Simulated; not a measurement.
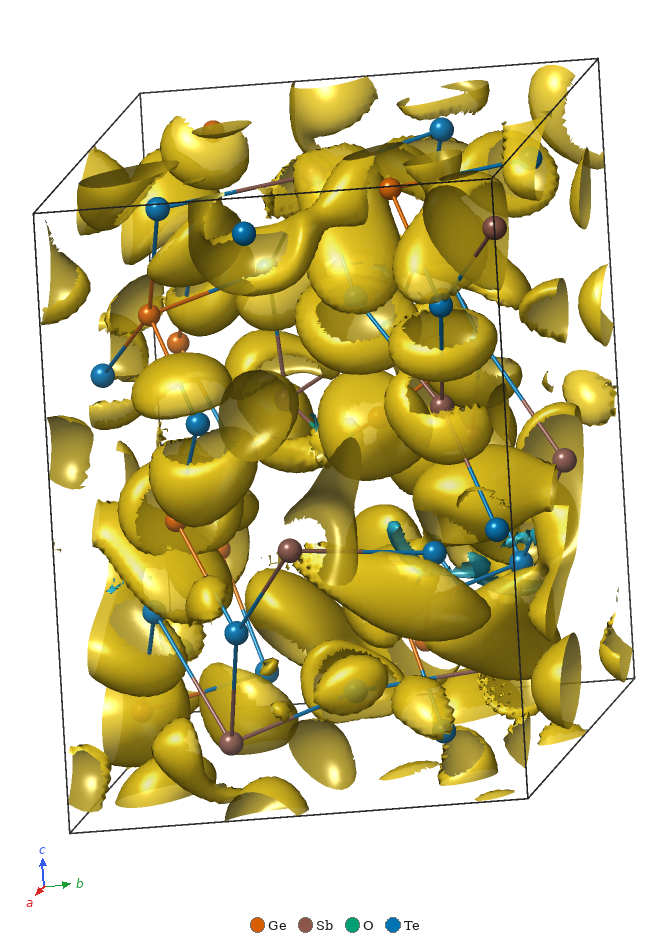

The picture shows: O on a tellurium site in Ge3Sb2Te6 (44-site supercell, charge +1 at the neutral defect's positions). Change of density from the neutral defect, for each electron removed, positive where density is lost: yellow surfaces at +0.0015 and cyan ones at −0.0015 1/Å³, in the supercell (defect at the centre) seen slightly off an axis (the regions close to the nuclei are left out). Cores are masked to 0.8 Å (Ge), 0.9 Å (Sb), 0.6 Å (O) and 0.9 Å (Te).

Host space group C2/m; k mesh 1×1×1 (Γ alone, too coarse to place levels well against the band edges), Gaussian smearing of 0.05 eV; spin-polarised; the charge is compensated by a uniform background, with no correction for the cell's size. The whole host distorts in the relaxation (its database cell isn't a minimum at this level), so more than the defect changes. The O atom has relaxed 1.2 Å away from where it was put; distances are from its end position. The host cell comes from a database of computed structures, not from a measurement. The defect started at one place with small seeded moments; other sites and spin states weren't tried.

Computed with DFT PBE, scalar-relativistic, plane waves, PAW.

Core electrons are frozen (PAW), so the fields are smoothed inside the atomic spheres.

Q: Does the defect hold the charge?

A: The map is the change of the whole density, so it holds the host's screening as well as the carrier: under 10 % of it stands above the even share that like atoms far from the site hold, and under 10 % lies on the three atoms within 2.2 Å of the site, out of 44.
Shares are sums over atomic cells sized by the Bader volumes.
Neither charge state keeps a moment in this calculation; in the one with an odd electron count both spins share partly filled bands, which isn't shown to be the ground state.
The charged cell has no gap at its Fermi level and the moment changes by less than the charge: the charge is exchanged largely with partly filled bands or levels, so in this small cell it isn't a clean charge state of the defect, whatever the isolated defect does.

Time and hardware: 4 timed runs behind this (inputs of 44 atoms) needed 14 s to 7.3 min of wall time each, on 8 threads of Arm Neoverse N1. Launch command: `dft run input.yaml --threads 8 --pin off --max-ram 16384MiB --backend cpu --events-out ev --progress --plain --runs-dir out`. The machines were shared, and the program was a development build.
